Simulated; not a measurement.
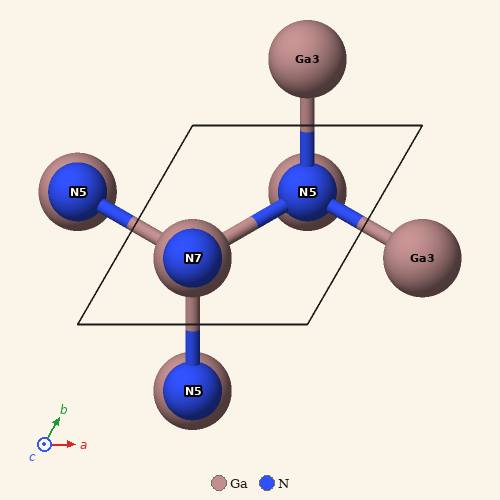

Two computed energy maps of cells of GaN. The picture above is the structure of the first map.

Map 1

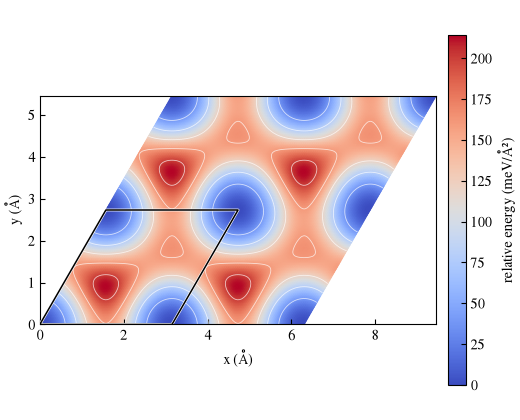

GaN (P6_3mc, No. 186; 8 atoms in the cell). Gamma surface: rigid slide across a plane, one fault a cell; the plane is (0 0 1) of the conventional cell, and the faces at the cut hold Ga and N. Places are given modulo a cell vector. The map is drawn in real space over the plane of the slide. Nothing is relaxed (rigid halves, spacing across the cut fixed). The grid has 6 × 6 points; 10 points were computed and 26 follow by symmetry. Energies are in meV/Å², from the lowest grid point. Level of theory: DFT LDA, scalar-relativistic, plane waves, PAW. Settings: cutoff 520 eV, k-mesh 10×10×3 in the order of the run's cell vectors, gaussian smearing 0.05 eV, no spin polarisation.

In the figure: a smooth colour map with a few white contour lines, the outline of one cell of the 2 × 2 shown. Between grid points the surface is interpolated.

Map 2

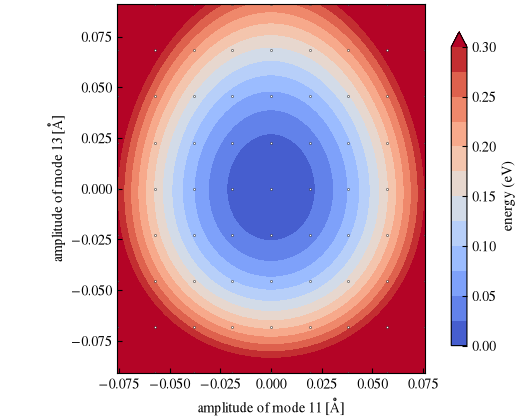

GaN (P6_3mc, No. 186; 8 atoms in the cell). 
- The energy is mapped over two normal modes frozen in (zone-centre modes of the 8-atom cell of this scan, which folds in the wave vector (0, 1/2, 0) of the primitive cell).
- First axis: amplitude of mode 11 (318 cm⁻¹), largest displacement. Second axis: amplitude of mode 13 (538 cm⁻¹), largest displacement.
- Nothing is relaxed (the cell and all other modes fixed).
- Grid: 9 × 9 points; 45 points were computed and 36 follow by symmetry.
- Points are written as (first, second).
- Energies: eV per cell, counted from the lowest grid point.
- Level of theory: DFT LDA, scalar-relativistic, plane waves, PAW. Settings: cutoff 520 eV, k-mesh 8×6×6 in the order of the run's cell vectors, gaussian smearing 0.05 eV, no spin polarisation.

In the figure: filled contours, dots at the grid points, one colour for all values above the top of the scale. Between grid points the surface is interpolated.

### Summarise the maps one by one.

Map 1: The lowest grid point is at (0/6, 0/6) of the cell vectors. No other kind of well shows on this grid. The highest grid point, (2/6, 2/6) of the cell vectors, lies 214 meV/Å² above the lowest. On the interpolated surface the easiest way out of the lowest well to its copy in the next cell or period passes a barrier of about 154 meV/Å². The gap on the k-mesh is 2.1 eV at the lowest point and runs from 1.0 to 2.1 eV over the map.
Map 2: The lowest grid point is at (0.000 Å, 0.000 Å). It is the only kind of minimum in the scanned range. The highest grid point, (−0.076 Å, −0.091 Å), lies 0.651 eV above the lowest. The gap on the k-mesh is 2.1 eV at the lowest point and runs from 1.9 to 2.1 eV over the map.

### Maps 1, 2 start from a relaxed reference structure. Do they show a way to lower its energy?

No. In each of them the reference is the lowest point, within the accuracy of the grid, so it is stable against the distortions scanned (other distortions weren't tried).

PAW datasets: the set soft_1.

Of two timed runs behind this (inputs of 8 atoms), the shorter needed 10 min of wall time and the longer 17 min, on 2 to 4 threads of Arm Neoverse N1. Launch command of the longer: `dft run input.yaml --threads 4 --pin off --max-ram 8192MiB --backend cpu --events-out ev --progress --plain --runs-dir out`. The hosts were shared, and the program was a development build.
